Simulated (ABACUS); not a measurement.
# Single-point calculation at one volume of an equation of state of SiC (part 1 of 2)

- system: SiC (4 atoms in the cell)
- method: Kohn-Sham DFT of a periodic cell, PBEsol, PseudoDojo NC SR 0.4.1 PBEsol standard, no spin polarisation (ABACUS 3.10.1)

The structure derives from an entry of the Crystallography Open Database. It belongs to a series of runs on one base structure; here: volume scaled by 1.0.

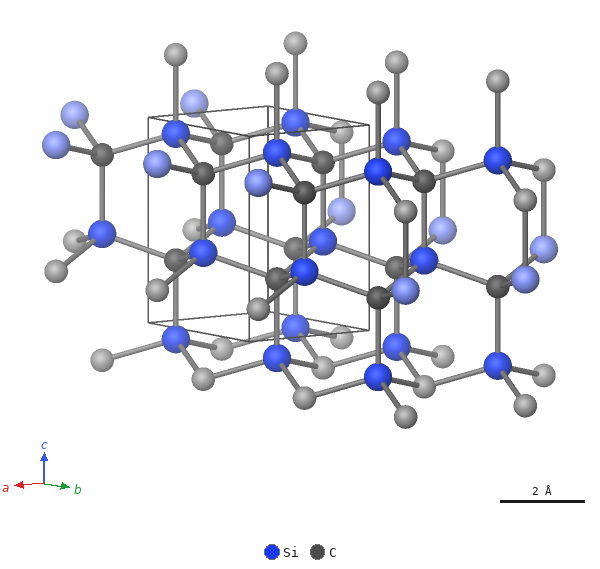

The structure (ball-and-stick view of the cell of the calculation, repeated 2 × 3 × 1, seen at an oblique angle; neighbours outside the cell are drawn fainter). An atom can appear more than once, as a periodic image. Near neighbours in the periodic cell (some may lie outside the picture): Si has 4 C at 1.87 to 1.94 Å; C has 4 Si at 1.87 to 1.94 Å.

Input:
```
INPUT_PARAMETERS
suffix              SiC
calculation         scf
basis_type          pw
pseudo_dir          ./
symmetry            1
dft_functional      pbesol
ecutwfc             82
pseudo_rcut         7
nspin               1
nbands              12
ks_solver           dav
smearing_method     fd
smearing_sigma      0.00367493
scf_thr             1e-08
scf_nmax            100
mixing_type         broyden
mixing_beta         0.7
cal_force           1
cal_stress          1
kpar                4
```

File STRU:
```
ATOMIC_SPECIES
Si 28.0850 Si.upf
C 12.0110 C.upf

LATTICE_CONSTANT
1.8897261246

LATTICE_VECTORS
3.0760000000 0.0000000000 0.0000000000
-1.5380000000 2.6638941420 0.0000000000
0.0000000000 0.0000000000 5.0480000000

ATOMIC_POSITIONS
Direct

Si
0.0
2
0.6666666667 0.3333333333 0.5000000000 1 1 1
0.3333333333 0.6666666667 0.0000000000 1 1 1

C
0.0
2
0.6666666667 0.3333333333 0.8850000000 1 1 1
0.3333333333 0.6666666667 0.3850000000 1 1 1
```

File KPT:
```
K_POINTS
0
Gamma
10 10 5 0 0 0
```

Hardware: 4 threads of Intel Xeon (Granite Rapids), 64 GiB of memory available, shared host.

Run as:
```bash
OMP_NUM_THREADS=1 mpirun -np 4 abacus > log
```

Output:
```
ABACUS v3.10.1

               Atomic-orbital Based Ab-initio Computation at UStc

 ------------------------------------------------------------------------------------

 READING GENERAL INFORMATION
                           global_out_dir = OUT.SiC/
                           global_in_card = INPUT
                               pseudo_dir = ./
                              orbital_dir =
                                    DSIZE = 4
                                    GSIZE = 1

 READING UNITCELL INFORMATION
                                    ntype = 2
                  lattice constant (Bohr) = 1.88973
              lattice constant (Angstrom) = 1

 READING ATOM TYPE 1
                               atom label = Si
                      L=0, number of zeta = 1
                      L=1, number of zeta = 1
                      L=2, number of zeta = 1
             number of atom for this type = 2

 READING ATOM TYPE 2
                               atom label = C
                      L=0, number of zeta = 1
                      L=1, number of zeta = 1
                      L=2, number of zeta = 1
             number of atom for this type = 2

                        TOTAL ATOM NUMBER = 4
DIRECT COORDINATES
    atom                   x                   y                   z     mag                  vx                  vy                  vz
taud_Si1            0.6666666667        0.3333333333        0.5000000000  0.0000        0.0000000000        0.0000000000        0.0000000000
taud_Si2            0.3333333333        0.6666666667        0.0000000000  0.0000        0.0000000000        0.0000000000        0.0000000000
taud_C1            0.6666666667        0.3333333333        0.8850000000  0.0000        0.0000000000        0.0000000000        0.0000000000
taud_C2            0.3333333333        0.6666666667        0.3850000000  0.0000        0.0000000000        0.0000000000        0.0000000000

                          Volume (Bohr^3) = 279.138
                             Volume (A^3) = 41.364

 Lattice vectors: (Cartesian coordinate: in unit of a_0)
               +3.076                  +0                  +0
               -1.538            +2.66389                  +0
                   +0                  +0              +5.048
 Reciprocal vectors: (Cartesian coordinate: in unit of 2 pi/a_0)
            +0.325098           +0.187695                  -0
                   -0            +0.37539                  -0
                   +0                  -0           +0.198098
 The esolver type has been set to : ksdft_pw

                PAO radial cut off (Bohr) = 7

 Read in pseudopotential file is Si.upf
                     pseudopotential type = NC
          exchange-correlation functional = PBESOL
                 nonlocal core correction = 1
                        valence electrons = 4
                                     lmax = 2
                           number of zeta = 2
                     number of projectors = 6
                           L of projector = 0
                           L of projector = 0
                           L of projector = 1
                           L of projector = 1
                           L of projector = 2
                           L of projector = 2
                PAO radial cut off (Bohr) = 7

 Read in pseudopotential file is C.upf
                     pseudopotential type = NC
          exchange-correlation functional = PBESOL
                 nonlocal core correction = 1
                        valence electrons = 4
                                     lmax = 1
                           number of zeta = 2
                     number of projectors = 4
                           L of projector = 0
                           L of projector = 0
                           L of projector = 1
                           L of projector = 1
     initial pseudo atomic orbital number = 16

 SETUP THE ELECTRONS NUMBER
            electron number of element Si = 4
      total electron number of element Si = 8
             electron number of element C = 4
       total electron number of element C = 8
            AUTOSET number of electrons:  = 16
                           occupied bands = 8
                                   NBANDS = 12
                                   NLOCAL = 36

 SETUP THE PLANE WAVE BASIS
 energy cutoff for charge/potential (unit:Ry) = 328
            fft grid for charge/potential = [ 36, 36, 60 ]
                        fft grid division = [ 1, 1, 1 ]
        big fft grid for charge/potential = [ 36, 36, 60 ]
                                     nbxx = 77760
                                     nrxx = 77760

 SETUP PLANE WAVES FOR CHARGE/POTENTIAL
                    number of plane waves = 27991
                         number of sticks = 757

 PARALLEL PW FOR CHARGE/POTENTIAL
     PROC   COLUMNS(POT)             PW
        1            757          27991
 --------------- sum -------------------
        1            757          27991
                            number of |g| = 1364
                                  max |g| = 29.6641
                                  min |g| = 0

----------- Double Check Mixing Parameters Begin ------------
mixing_type: broyden
mixing_beta: 0.7
mixing_gg0: 1
mixing_gg0_min: 0.1
mixing_ndim: 8
----------- Double Check Mixing Parameters End ------------

 LATTICE VECTORS: (CARTESIAN COORDINATE: IN UNIT OF A0)
               +3.076                  +0                  +0
               -1.538            +2.66389                  +0
                   +0                  +0              +5.048
                       right hand lattice = 1
                                   NORM_A = 3.076
                                   NORM_B = 3.076
                                   NORM_C = 5.048
                           ALPHA (DEGREE) = 90
                           BETA  (DEGREE) = 90
                           GAMMA (DEGREE) = 120

 The lattice vectors have been changed (STRU_SIMPLE.cif)

(for optimal symmetric configuration:)
                             BRAVAIS TYPE = 4
                     BRAVAIS LATTICE NAME = 04. Hexagonal cell
                                    ibrav = 4
                                    IBRAV = 4
                                  BRAVAIS = HEXAGONAL CELL
                       LATTICE CONSTANT A = 3.076
                                C/A RATIO = 1.64109
Original cell was already a primitive cell.
                        ROTATION MATRICES = 24
              PURE POINT GROUP OPERATIONS = 6
                   SPACE GROUP OPERATIONS = 12
                                       C2 = 0
                                       C3 = 2
                                       C4 = 0
                                       C6 = 0
                                       S1 = 3
                                       S3 = 0
                                       S4 = 0
                                       S6 = 0
                              POINT GROUP = C_3v
                                       C2 = 1
                                       C3 = 2
                                       C4 = 0
                                       C6 = 2
                                       S1 = 6
                                       S3 = 0
                                       S4 = 0
                                       S6 = 0
               POINT GROUP IN SPACE GROUP = C_6v

 SETUP K-POINTS
                                    nspin = 1
                   Input type of k points = Monkhorst-Pack(Gamma)
                                   nkstot = 500
                       right hand lattice = 1
(for reciprocal lattice: )
                             BRAVAIS TYPE = 4
                     BRAVAIS LATTICE NAME = 04. Hexagonal cell
                                    ibrav = 4
                       right hand lattice = 1
(for k-lattice: )
                             BRAVAIS TYPE = 4
                     BRAVAIS LATTICE NAME = 04. Hexagonal cell
                                    ibrav = 4
                       right hand lattice = 1
                        ROTATION MATRICES = 24
                               nkstot_ibz = 42
K-POINTS REDUCTION ACCORDING TO SYMMETRY
     IBZ    DIRECT_X    DIRECT_Y    DIRECT_Z  WEIGHT  ibz2bz
       1  0.00000000  0.00000000  0.00000000  0.0020       0
       2 -0.10000000  0.10000000  0.00000000  0.0120       1
       3 -0.20000000  0.20000000  0.00000000  0.0120       2
       4 -0.30000000  0.30000000  0.00000000  0.0120       3
       5 -0.40000000  0.40000000  0.00000000  0.0120       4
       6  0.50000000  0.50000000  0.00000000  0.0060       5
       7 -0.10000000  0.20000000  0.00000000  0.0120      11
       8 -0.20000000  0.30000000  0.00000000  0.0240      12
       9 -0.30000000  0.40000000  0.00000000  0.0240      13
      10  0.50000000  0.40000000  0.00000000  0.0240      14
      11 -0.20000000  0.40000000  0.00000000  0.0120      22
      12  0.50000000  0.30000000  0.00000000  0.0240      23
      13  0.40000000  0.40000000  0.00000000  0.0120      24
      14  0.40000000  0.30000000  0.00000000  0.0120      33
      15  0.00000000  0.00000000  0.20000000  0.0040     100
      16 -0.10000000  0.10000000  0.20000000  0.0240     101
      17 -0.20000000  0.20000000  0.20000000  0.0240     102
      18 -0.30000000  0.30000000  0.20000000  0.0240     103
      19 -0.40000000  0.40000000  0.20000000  0.0240     104
      20  0.50000000  0.50000000  0.20000000  0.0120     105
      21 -0.10000000  0.20000000  0.20000000  0.0240     111
      22 -0.20000000  0.30000000  0.20000000  0.0480     112
      23 -0.30000000  0.40000000  0.20000000  0.0480     113
      24  0.50000000  0.40000000  0.20000000  0.0480     114
      25 -0.20000000  0.40000000  0.20000000  0.0240     122
      26  0.50000000  0.30000000  0.20000000  0.0480     123
      27  0.40000000  0.40000000  0.20000000  0.0240     124
      28  0.40000000  0.30000000  0.20000000  0.0240     133
      29  0.00000000  0.00000000  0.40000000  0.0040     200
      30 -0.10000000  0.10000000  0.40000000  0.0240     201
[... 12 further k points ...]

                               nkstot now = 42
[... K-POINTS DIRECT COORDINATES: 42 rows ...]

           k-point number in this process = 11
       minimum distributed K point number = 10
[... stars of the k points ...]

[... K-POINTS CARTESIAN COORDINATES: 11 rows ...]

[... K-POINTS DIRECT COORDINATES: 11 rows ...]

 SETUP PLANE WAVES FOR WAVE FUNCTIONS
     energy cutoff for wavefunc (unit:Ry) = 82
              fft grid for wave functions = [ 36, 36, 60 ]
                    number of plane waves = 4927
                         number of sticks = 241

 PARALLEL PW FOR WAVE FUNCTIONS
     PROC   COLUMNS(POT)             PW
        1            241           4927
 --------------- sum -------------------
        1            241           4927

 SETUP NONLOCAL PSEUDOPOTENTIALS IN PLANE WAVE BASIS
 Si non-local projectors:
 projector 1 L=0
 projector 2 L=0
 projector 3 L=1
 projector 4 L=1
 projector 5 L=2
 projector 6 L=2
 C non-local projectors:
 projector 1 L=0
 projector 2 L=0
 projector 3 L=1
 projector 4 L=1
      TOTAL NUMBER OF NONLOCAL PROJECTORS = 52

 Init Non-Local PseudoPotential table :
 Init Non-Local-Pseudopotential done.

                                     npwx = 3510

 Make real space PAO into reciprocal space.
       max mesh points in Pseudopotential = 701
     dq(describe PAO in reciprocal space) = 0.01
                                    max q = 1091

 number of pseudo atomic orbitals for Si is 2
WARNING: norm of atomic wavefunction # 1 of atomic type Si is 0.999877, renormalized
WARNING: norm of atomic wavefunction # 2 of atomic type Si is 0.99628, renormalized

 number of pseudo atomic orbitals for C is 2
WARNING: norm of atomic wavefunction # 1 of atomic type C is 0.999989, renormalized
WARNING: norm of atomic wavefunction # 2 of atomic type C is 0.999526, renormalized

 -------------------------------------------
 SELF-CONSISTENT
```
